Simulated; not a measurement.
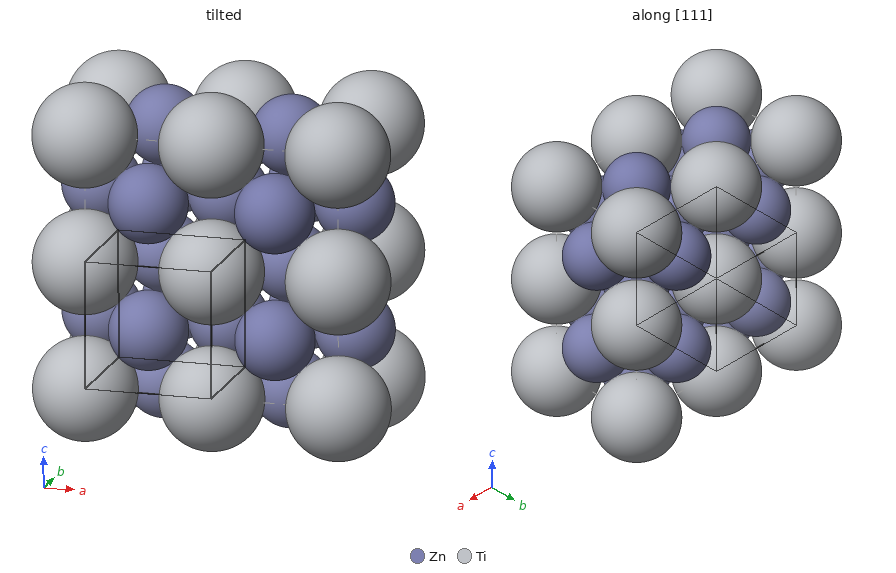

An orthographic space-filling view of the structure, slightly off an axis and along [111]. A 2×1×2 array of cells is drawn; the unit cell has the solid edges.

Describe the crystal.

The material is TiZn$_{3}$. Strictly the space group is R-3m (No. 166, within 0.01 Å). It is a distorted form of a primitive cubic structure, space group Pm-3m (No. 221) within 0.25 Å: Cu₃Au (L1₂) type. It has 4 atoms to the cell (1 Ti, 3 Zn). The Zn atoms are each bonded to eight Zn and four Ti in a cuboctahedral arrangement. Each Ti atom is coordinated by twelve Zn in a cuboctahedral arrangement.

The model was built from a structure as deposited in the Crystallography Open Database. The cell was then strained or its atoms displaced on purpose. The program was used for an electronic-structure calculation on it.

At this level of theory the run's own cell isn't at rest (stretched, at -10 GPa), so its distances can differ from those at equilibrium, the more so the softer the solid.

A run of the calculation behind this (4 atoms in its input) took 20 s (wall time) on one thread of Arm Neoverse V2, with a peak memory of 0.7 GiB. The host was shared, and the program was a development build.
